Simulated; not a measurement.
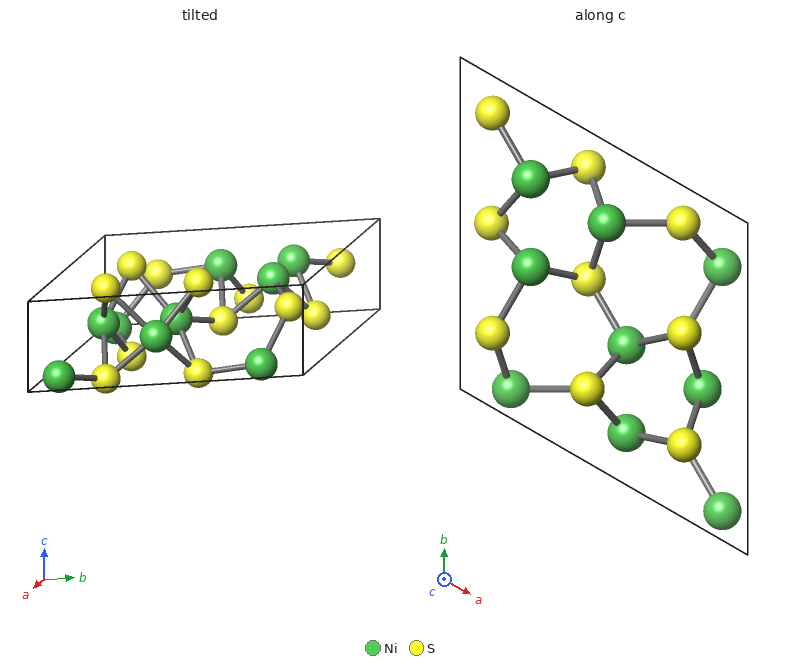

View slightly off an axis and along the c axis, drawn as a ball-and-stick model. Lines trace the edges of the conventional unit cell. Cell: a = 9.41 Å, b = 9.41 Å, c = 3.09 Å, α = 90.00°, β = 90.00°, γ = 120.00°.

The structure was taken from a structure as deposited in the Crystallography Open Database. Earlier steps of the study may have refined or changed the cell and positions. It went into a calculation with the program.

**Give a description of the structure.**

The structure is one of NiS. The structure has R3m (No. 160) symmetry and a rhombohedral (trigonal R) lattice. It has 18 atoms to the cell (9 Ni, 9 S). The coordination shell of Ni holds five S at about 2.2 to 2.3 Å. The S atoms are each bonded to five Ni at about 2.2 to 2.3 Å. Some metal-metal contacts may not be counted. The bonds build a three-dimensional framework.

Calculation details: unnamed code, DFT PBEsol, scalar-relativistic, plane waves, PAW; a basis cut at 420 eV, k-points about 0.18 Å⁻¹ apart, Gaussian smearing of 0.1 eV, no spin polarisation (a spin-restricted run, not always the ground state).

**Is it conducting or gapped at this level?**

No gap: in this calculation bands cross the Fermi level.

**State the Bader charges by element.**

Ni +0.47 e; S -0.47 e.

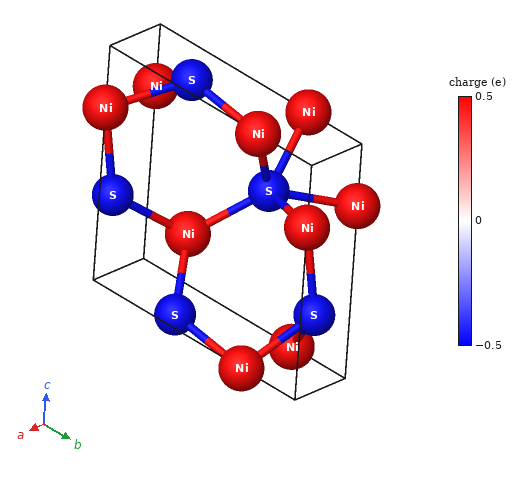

The atoms coloured by those charges. The run's cell of 6 atoms is drawn in a reduced setting, so axes and origin can differ from the first picture.

**Do the forces and the stress vanish for this geometry?**

Yes. All forces vanish to within 0.01 eV/Å. The pressure is 0.0 GPa, close to zero.

Cost: a run of the PBEsol single point behind this (6 atoms in its input) took 91 s of wall time on 2 threads of Intel Xeon 6975P-C (Granite Rapids), with a peak memory of 1.5 GiB. The command was `dft run input.yaml --threads 2 --pin off --max-ram 5120MiB --backend cpu --events-out ev --progress --plain --runs-dir out`. The host was shared, and the program was a development build.
